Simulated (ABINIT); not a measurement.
## Si: geometry relaxation (part 1 of 3)

System: Si (P6₃/mmc, 4 atoms in the cell).
Method: Kohn-Sham DFT of a periodic cell, LDA, JTH PAW LDA v2.0, no spin polarisation (ABINIT 10.8.3).

The structure derives from a Materials Project entry.

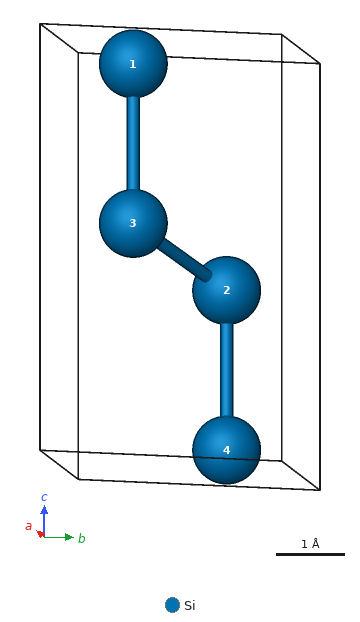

*The starting structure (ball-and-stick view of the cell of the calculation, seen at an oblique angle; atoms are numbered from 1 in the order of the input). An atom can appear more than once, as a periodic image.*

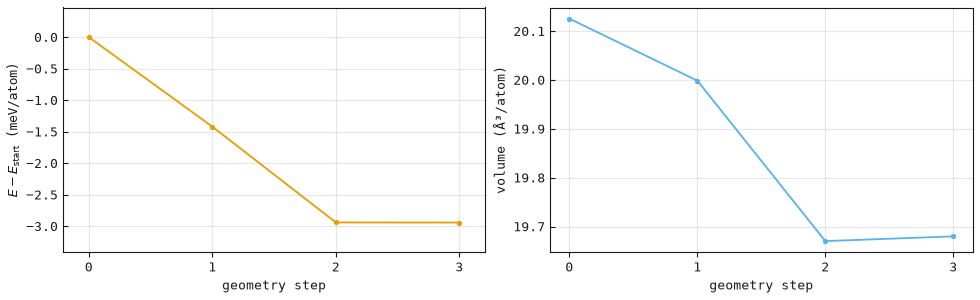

*Progress of the relaxation, step by step (steps are counted from 0).*

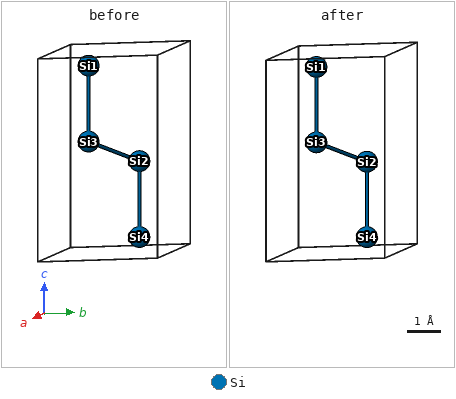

*Before (left) and after (right) the relaxation, at one scale (ball-and-stick view of the cell of the calculation, seen slightly off an axis).*

The atoms keep their places relative to the cell (all moves are under 0.005 Å). The drawn cell changes as follows: a = b 3.831 → 3.803 Å (−0.7 %), c 6.333 → 6.286 Å (−0.7 %); the volume changes by −2.2 %. Distances before and after: Si1–Si4 2.352 → 2.334 Å, Si1–Si3 2.368 → 2.352 Å. The space group stays P6_3/mmc (No. 194). The energy falls by 2.9 meV per atom in 3 geometry steps. Largest force component: 0.016 eV/Å at the start, 0.0048 eV/Å at the end. (Atoms are counted from 1 in the order of the input.)

The input and output of the run follow.

### Input
```
# Pseudopotentials
pp_dirpath "./"
pseudos "Si.LDA_PW-JTH.xml"

# Structure
acell 3*1.0
rprim
     7.2401406968     0.0000000000     0.0000000000
    -3.6200703485     6.2701457705     0.0000000000
     0.0000000000     0.0000000000    11.9669212312
ntypat 1
znucl 14
natom 4
typat 1 1 1 1
xred
     0.6666666667     0.3333333333     0.9369905000
     0.3333333333     0.6666666667     0.4369905000
     0.6666666667     0.3333333333     0.5630095000
     0.3333333333     0.6666666667     0.0630095000
chkprim 0
chksymtnons 0
tolsym 1.0e-6

# Plane-wave basis
ecut 15.0
pawecutdg 30.0

# k points
kptopt 1
ngkpt 8 8 4
nshiftk 1
shiftk 0.0 0.0 0.0

# Exchange and correlation
ixc 7

# Bands and occupations
nband 12
occopt 3
tsmear 0.00183747

# SCF cycle
nstep 100
tolvrs 1.0e-9

# Output
iomode 3
prtwf 0
prtden 0
prteig 0
prtebands 0
enunit 2

# Relaxation
ionmov 2
ntime 60
tolmxf 0.0001
optcell 2
dilatmx 1.08
ecutsm 0.5
```

Command:
```bash
abinit run.abi > log 2>&1
```

### Log
```
.Version 10.8.3 of ABINIT
 Symmetries : space group P6_3/m m c (#194); Bravais hP (primitive hexag.)
================================================================================
 Values of the parameters that define the memory need of the present run
     intxc =       0    ionmov =       2      iscf =      17    lmnmax =       8
     lnmax =       4     mgfft =      48  mpssoang =       2    mqgrid =    3187
     natom =       4  nloc_mem =       2    nspden =       1   nspinor =       1
    nsppol =       1      nsym =      24    n1xccc =       1    ntypat =       1
    occopt =       3   xclevel =       1
       mpw =        1910          nfft =       43200          nkpt =          30
 PAW method is used; the additional fine FFT grid is defined by:
   mgfftf=        64    nfftf =    102400
================================================================================
================================================================================

--------------------------------------------------------------------------------
------------- Echo of variables that govern the present computation ------------
--------------------------------------------------------------------------------
 -outvars: echo values of preprocessed input variables --------
            acell      1.0000000000E+00  1.0000000000E+00  1.0000000000E+00 Bohr
              amu      2.80855000E+01
          chkprim           0
      chksymtnons           0
          dilatmx      1.08000000E+00
             ecut      1.50000000E+01 Hartree
           ecutsm      5.00000000E-01 Hartree
           enunit           2
           ionmov           2
              ixc           7
         kptrlatt        8    0    0      0    8    0      0    0    4
          kptrlen      4.78676849E+01
            natom           4
            nband          12
            ngfft          30      30      48
          ngfftdg          40      40      64
             nkpt          30
            nstep         100
             nsym          24
            ntime          60
           ntypat           1
           occopt           3
          optcell           2
        pawecutdg      3.00000000E+01 Hartree
           prtden           0
        prtebands           0
           prteig           0
            prtwf           0
            rprim      7.2401406968E+00  0.0000000000E+00  0.0000000000E+00
                      -3.6200703485E+00  6.2701457705E+00  0.0000000000E+00
                       0.0000000000E+00  0.0000000000E+00  1.1966921231E+01
          spgroup         194
           tolmxf      1.00000000E-04
           tolsym      1.00000000E-06
           tolvrs      1.00000000E-09
           tsmear      1.83747000E-03 Hartree
            typat      1  1  1  1
           useylm           1
           xangst      1.9156587289E+00  1.1060060828E+00  5.9336066503E+00
                      -3.5278800888E-11  2.2120121657E+00  2.7672956523E+00
                       1.9156587289E+00  1.1060060828E+00  3.5653263436E+00
                      -3.5278800888E-11  2.2120121657E+00  3.9901534565E-01
            xcart      3.6200703484E+00  2.0900485902E+00  1.1212891508E+01
                      -6.6667271729E-11  4.1800971803E+00  5.2294308923E+00
                       3.6200703484E+00  2.0900485902E+00  6.7374903389E+00
                      -6.6667271729E-11  4.1800971803E+00  7.5402972332E-01
             xred      6.6666666667E-01  3.3333333333E-01  9.3699050000E-01
                       3.3333333333E-01  6.6666666667E-01  4.3699050000E-01
                       6.6666666667E-01  3.3333333333E-01  5.6300950000E-01
                       3.3333333333E-01  6.6666666667E-01  6.3009500000E-02
            znucl       14.00000

================================================================================

 chkinp: Checking input parameters for consistency.

================================================================================
== DATASET  1 ==================================================================

--- !DatasetInfo
iteration_state: {dtset: 1, }
dimensions: {natom: 4, nkpt: 30, mband: 12, nsppol: 1, nspinor: 1, nspden: 1, mpw: 1910, }
cutoff_energies: {ecut:  15.0, pawecutdg:  30.0, }
electrons: {nelect:   1.60000000E+01, charge:   0.00000000E+00, occopt:   3.00000000E+00, tsmear:   1.83747000E-03, }
meta: {optdriver: 0, ionmov: 2, optcell: 2, iscf: 17, paral_kgb: 0, }
...

 Exchange-correlation functional for the present dataset will be:
  LDA: Perdew-Wang 92 LSD fit to Ceperley-Alder data - ixc=7
  J.P.Perdew and Y.Wang, PRB 45, 13244 (1992)

 Real(R)+Recip(G) space primitive vectors, cartesian coordinates (Bohr,Bohr^-1):
 R(1)=  7.2401407  0.0000000  0.0000000  G(1)=  0.1381189  0.0797430  0.0000000
 R(2)= -3.6200703  6.2701458  0.0000000  G(2)=  0.0000000  0.1594859  0.0000000
 R(3)=  0.0000000  0.0000000 11.9669212  G(3)=  0.0000000  0.0000000  0.0835637
 Unit cell volume ucvol=  5.4325918E+02 bohr^3
 Angles (23,13,12)=  9.00000000E+01  9.00000000E+01  1.20000000E+02 degrees

 Coarse grid specifications (used for wave-functions):

 getcut: wavevector=  0.0000  0.0000  0.0000  ngfft=  30  30  48
         ecut(hartree)=     17.496   => boxcut(ratio)=   2.13022

 Fine grid specifications (used for densities):

 getcut: wavevector=  0.0000  0.0000  0.0000  ngfft=  40  40  64
         ecut(hartree)=     34.992   => boxcut(ratio)=   2.00839

--- Pseudopotential description ------------------------------------------------
- pspini: atom type   1  psp file is ./Si.LDA_PW-JTH.xml
 Pseudopotential format is: paw10
 basis_size (lnmax)=  4 (lmn_size=  8), orbitals=   0   0   1   1
 Spheres core radius: rc_sph= 1.90944987
 Shapefunction is BESSEL type: shapef(r,l)=aa(1,l)*jl(q(1,l)*r)+aa(2,l)*jl(q(2,l)*r)
 Radius for shape functions =  1.60149249
 Compensation charge density is not taken into account in XC energy/potential

   2.50895349E+02                                ecore*ucvol(ha*bohr**3)
--------------------------------------------------------------------------------

================================================================================

=== [ionmov= 2] Broyden-Fletcher-Goldfarb-Shanno method (forces)
================================================================================

--- Iteration: ( 1/60) Internal Cycle: (1/1)
--------------------------------------------------------------------------------

---SELF-CONSISTENT-FIELD CONVERGENCE--------------------------------------------

--- !BeginCycle
iteration_state: {dtset: 1, itime: 1, icycle: 1, }
solver: {iscf: 17, nstep: 100, nline: 4, wfoptalg: 10, }
tolerances: {tolvrs: 1.00E-09, }
...

     iter   Etot(hartree)      deltaE(h)  residm     nres2
 ETOT  1  -16.067634703614    -1.607E+01 3.686E-02 4.702E+00
 ETOT  2  -16.080832448604    -1.320E-02 4.872E-03 7.548E-01
 ETOT  3  -16.077658442366     3.174E-03 1.933E-03 1.264E-02
 ETOT  4  -16.077731715595    -7.327E-05 2.214E-04 3.804E-03
 ETOT  5  -16.077748126237    -1.641E-05 3.104E-04 5.468E-05
 ETOT  6  -16.077750108736    -1.982E-06 4.458E-05 1.152E-05
 ETOT  7  -16.077750435959    -3.272E-07 6.716E-05 6.214E-07
 ETOT  8  -16.077750493067    -5.711E-08 8.184E-06 2.391E-08
 ETOT  9  -16.077750506499    -1.343E-08 1.303E-05 5.092E-09
 ETOT 10  -16.077750509386    -2.887E-09 2.258E-06 6.205E-10

 At SCF step   10       nres2   =  6.21E-10 < tolvrs=  1.00E-09 =>converged.

 Cartesian components of stress tensor (hartree/bohr^3)
  sigma(1 1)=  7.06955309E-05  sigma(3 2)=  0.00000000E+00
  sigma(2 2)=  7.06955309E-05  sigma(3 1)=  0.00000000E+00
  sigma(3 3)=  6.94822088E-05  sigma(2 1)=  1.46859136E-14

--- !ResultsGS
iteration_state: {dtset: 1, itime: 1, icycle: 1, }
comment   : Summary of ground state results
lattice_vectors:
- [  7.2401407,   0.0000000,   0.0000000, ]
- [ -3.6200703,   6.2701458,   0.0000000, ]
- [  0.0000000,   0.0000000,  11.9669212, ]
lattice_lengths: [   7.24014,    7.24014,   11.96692, ]
lattice_angles: [ 90.000,  90.000, 120.000, ] # degrees, (23, 13, 12)
lattice_volume:   5.4325918E+02
convergence: {deltae: -2.887E-09, res2:  6.205E-10, residm:  2.258E-06, diffor: null, }
etotal    :  -1.60777505E+01
entropy   :   0.00000000E+00
fermie    :   2.07228264E-01
cartesian_stress_tensor: # hartree/bohr^3
- [  7.06955309E-05,   1.46859136E-14,   0.00000000E+00, ]
- [  1.46859136E-14,   7.06955309E-05,   0.00000000E+00, ]
- [  0.00000000E+00,   0.00000000E+00,   6.94822088E-05, ]
pressure_GPa:  -2.0680E+00
xred      :
- [  6.6667E-01,   3.3333E-01,   9.3699E-01, Si]
- [  3.3333E-01,   6.6667E-01,   4.3699E-01, Si]
- [  6.6667E-01,   3.3333E-01,   5.6301E-01, Si]
- [  3.3333E-01,   6.6667E-01,   6.3009E-02, Si]
cartesian_forces: # hartree/bohr
- [ -8.36786467E-29,   2.09351520E-28,   3.01932720E-04, ]
- [ -2.78928822E-29,  -3.16711274E-28,   3.01932720E-04, ]
- [  1.76654921E-28,   1.61039631E-29,  -3.01932720E-04, ]
- [ -6.50833919E-29,   9.12557907E-29,  -3.01932720E-04, ]
force_length_stats: {min:   3.01932720E-04, max:   3.01932720E-04, mean:   3.01932720E-04, }
...

 Integrated electronic density in atomic spheres:
 ------------------------------------------------
 Atom  Sphere_radius  Integrated_density
    1        1.90945          1.56437032
    2        1.90945          1.56437032
    3        1.90945          1.56437032
    4        1.90945          1.56437032

---OUTPUT-----------------------------------------------------------------------

 Cartesian coordinates (xcart) [bohr]
  3.62007034836666E+00  2.09004859016667E+00  1.12128915078827E+01
 -6.66672717291588E-11  4.18009718033333E+00  5.22943089228271E+00
  3.62007034836666E+00  2.09004859016667E+00  6.73749033891729E+00
 -6.66672717291588E-11  4.18009718033333E+00  7.54029723317296E-01
 Reduced coordinates (xred)
  6.66666666666666E-01  3.33333333333333E-01  9.36990500000000E-01
  3.33333333333333E-01  6.66666666666666E-01  4.36990500000000E-01
  6.66666666666666E-01  3.33333333333333E-01  5.63009500000000E-01
  3.33333333333333E-01  6.66666666666666E-01  6.30095000000000E-02
 Cartesian forces (fcart) [Ha/bohr]; max,rms= 3.01933E-04 1.74321E-04 (free atoms)
 -8.36786466701550E-29  2.09351519777302E-28  3.01932719781938E-04
 -2.78928822233850E-29 -3.16711273511715E-28  3.01932719781938E-04
  1.76654920748105E-28  1.61039630627125E-29 -3.01932719781938E-04
 -6.50833918545650E-29  9.12557906717009E-29 -3.01932719781938E-04
 Gradient of E wrt nuclear positions in reduced coordinates (gred)
  6.05845175209737E-28 -1.61558713389263E-27 -3.61320507475243E-03
  2.01948391736579E-28  1.88485165620807E-27 -3.61320507475244E-03
 -1.27900648099833E-27  5.38529044630877E-28  3.61320507475244E-03
  4.71212914052018E-28 -8.07793566946316E-28  3.61320507475244E-03
 Scale of Primitive Cell (acell) [bohr]
  1.00000000000000E+00  1.00000000000000E+00  1.00000000000000E+00
 Real space primitive translations (rprimd) [bohr]
  7.24014069680000E+00  0.00000000000000E+00  0.00000000000000E+00
 -3.62007034850000E+00  6.27014577050000E+00  0.00000000000000E+00
  0.00000000000000E+00  0.00000000000000E+00  1.19669212312000E+01
 Unitary Cell Volume (ucvol) [Bohr^3]=  5.43259182628104E+02
 Angles (23,13,12)= [degrees]
  9.00000000000000E+01  9.00000000000000E+01  1.20000000000299E+02
 Lengths [Bohr]
  7.24014069680000E+00  7.24014069693455E+00  1.19669212312000E+01
 Stress tensor in cartesian coordinates (strten) [Ha/bohr^3]
  7.06955309221419E-05  1.46859135536392E-14  0.00000000000000E+00
  1.46859135536392E-14  7.06955308934667E-05  0.00000000000000E+00
  0.00000000000000E+00  0.00000000000000E+00  6.94822088061500E-05
 Total energy (etotal) [Ha]= -1.60777505093858E+01

--- Iteration: ( 2/60) Internal Cycle: (1/1)
--------------------------------------------------------------------------------

---SELF-CONSISTENT-FIELD CONVERGENCE--------------------------------------------

--- !BeginCycle
iteration_state: {dtset: 1, itime: 2, icycle: 1, }
solver: {iscf: 17, nstep: 100, nline: 4, wfoptalg: 10, }
tolerances: {tolvrs: 1.00E-09, }
...

     iter   Etot(hartree)      deltaE(h)  residm     nres2
 ETOT  1  -16.077941126043    -1.608E+01 4.073E-03 5.787E-03
 ETOT  2  -16.077959322858    -1.820E-05 1.828E-06 2.445E-04
 ETOT  3  -16.077959190707     1.322E-07 1.299E-07 4.680E-05
 ETOT  4  -16.077959249500    -5.879E-08 1.193E-07 1.251E-06
 ETOT  5  -16.077959257423    -7.923E-09 9.519E-08 3.911E-08
 ETOT  6  -16.077959257736    -3.131E-10 1.099E-07 1.506E-09
 ETOT  7  -16.077959257754    -1.803E-11 8.688E-08 4.388E-11

 At SCF step    7       nres2   =  4.39E-11 < tolvrs=  1.00E-09 =>converged.

 Cartesian components of stress tensor (hartree/bohr^3)
  sigma(1 1)=  5.13088375E-05  sigma(3 2)=  0.00000000E+00
  sigma(2 2)=  5.13088374E-05  sigma(3 1)=  0.00000000E+00
  sigma(3 3)=  5.07679193E-05  sigma(2 1)=  1.45495055E-14

--- !ResultsGS
iteration_state: {dtset: 1, itime: 2, icycle: 1, }
comment   : Summary of ground state results
lattice_vectors:
- [  7.2247853,   0.0000000,   0.0000000, ]
- [ -3.6123927,   6.2568476,   0.0000000, ]
- [  0.0000000,   0.0000000,  11.9419766, ]
lattice_lengths: [   7.22479,    7.22479,   11.94198, ]
lattice_angles: [ 90.000,  90.000, 120.000, ] # degrees, (23, 13, 12)
lattice_volume:   5.3982966E+02
convergence: {deltae: -1.803E-11, res2:  4.388E-11, residm:  8.688E-08, diffor: null, }
etotal    :  -1.60779593E+01
entropy   :   0.00000000E+00
fermie    :   2.09342145E-01
cartesian_stress_tensor: # hartree/bohr^3
- [  5.13088375E-05,   1.45495055E-14,   0.00000000E+00, ]
- [  1.45495055E-14,   5.13088374E-05,   0.00000000E+00, ]
- [  0.00000000E+00,   0.00000000E+00,   5.07679193E-05, ]
pressure_GPa:  -1.5043E+00
xred      :
- [  6.6667E-01,   3.3333E-01,   9.3702E-01, Si]
- [  3.3333E-01,   6.6667E-01,   4.3702E-01, Si]
- [  6.6667E-01,   3.3333E-01,   5.6298E-01, Si]
- [  3.3333E-01,   6.6667E-01,   6.2984E-02, Si]
cartesian_forces: # hartree/bohr
- [  3.72695534E-29,   8.60703467E-29,   1.65742441E-04, ]
- [ -9.31738834E-29,  -1.61381900E-28,   1.65742441E-04, ]
- [  1.49078213E-28,   2.15175867E-29,  -1.65742441E-04, ]
- [ -9.31738834E-29,   5.37939667E-29,  -1.65742441E-04, ]
force_length_stats: {min:   1.65742441E-04, max:   1.65742441E-04, mean:   1.65742441E-04, }
...

 Integrated electronic density in atomic spheres:
 ------------------------------------------------
 Atom  Sphere_radius  Integrated_density
    1        1.90945          1.56927963
    2        1.90945          1.56927963
    3        1.90945          1.56927963
    4        1.90945          1.56927963

---OUTPUT-----------------------------------------------------------------------
```

Time and hardware: the LDA cell relaxation behind this (4 atoms in its input) took 42 s of wall time on one thread of Intel Xeon Platinum 8488C (Sapphire Rapids). The host was shared with other jobs, which can slow a run.
